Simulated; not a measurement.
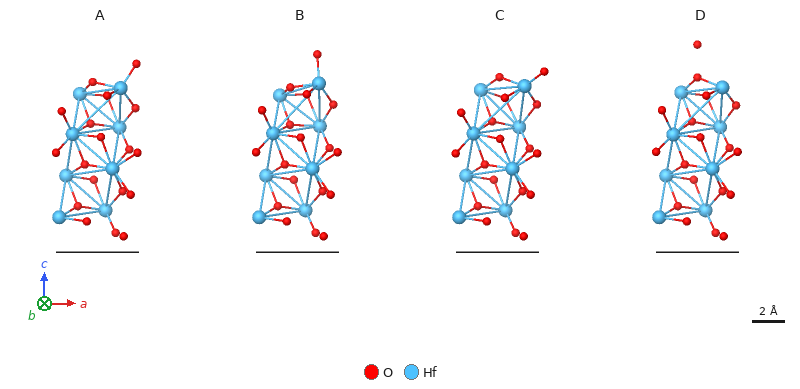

4 geometries from one constrained relaxation of a slab of composition Hf8O17 (cut from the P2_1/c phase), in shuffled order. The picture is a ball-and-stick view of the cell of the calculation, outlined in the plane, without the vacuum (origin shifted), seen along the b axis.

Case: 1 O a cell, anchor, over a top O site. The slab is the (0 0 1) face of HfO2 with O on it. 12 atoms are held fixed.

The calculation used DFT PBE+D3(BJ), scalar-relativistic, plane waves, PAW. (plane-wave cutoff 420 eV; k-point mesh 3 × 3 × 1; occupations gaussian; smearing width 0.05 eV; collinear spin; dipole correction; atoms relaxed in a fixed cell; force threshold 0.04 eV/Å; at most 100 steps)

Question: Order the frames from highest to lowest energy.

Answer: D, B, A, C. They are steps 0, 8, 16, 26, at +8.134 eV per cell of the calculation, +2.906 eV per cell of the calculation, +1.565 eV per cell of the calculation relative to the last. Over 26 geometry steps the energy falls by 8.134 eV per cell of the calculation. Largest force component left free by the constraints: 1.8 eV/Å at the start, 0.011 eV/Å at the end. The atom that moves furthest is an O atom (4.21 Å at 66° to the normal (−c side)). Largest moves by element: O 4.21 Å, Hf 0.23 Å. The cell doesn't change. Among the contacts that change: Hf–O 6.363 → 2.058 Å, Hf–O 3.288 → 1.997 Å, Hf–Hf 3.769 → 3.483 Å, Hf–Hf 3.567 → 3.839 Å. New near contacts form: Hf–O (3.29 → 2.00 Å), Hf–O (6.36 → 2.06 Å). Among the angles between lasting bonds that change: Hf–O–Hf 110.5° → 95.6°, Hf–O–Hf 129.1° → 138.9°, Hf–O–Hf 102.8° → 111.9°. The run may lie on a higher electronic state than the lowest, so the end point isn't shown to be the ground-state structure.

Limits of the set-up: the periodic images lie only 5.1 Å apart, so the values are limited by the cell's size.

Timing: the PBE+D3(BJ) relaxation behind this (25 atoms in its input) took 19 min on 8 threads of Intel Xeon Platinum 8259CL (Skylake/Cascade Lake), with a peak memory of 5.2 GiB. Launch command: `dft run input.yaml --threads 8 --pin off --max-ram 20480MiB --backend cpu --events-out ev --progress --plain --runs-dir out`. The host was shared, so the time is rough. The program was a development build.
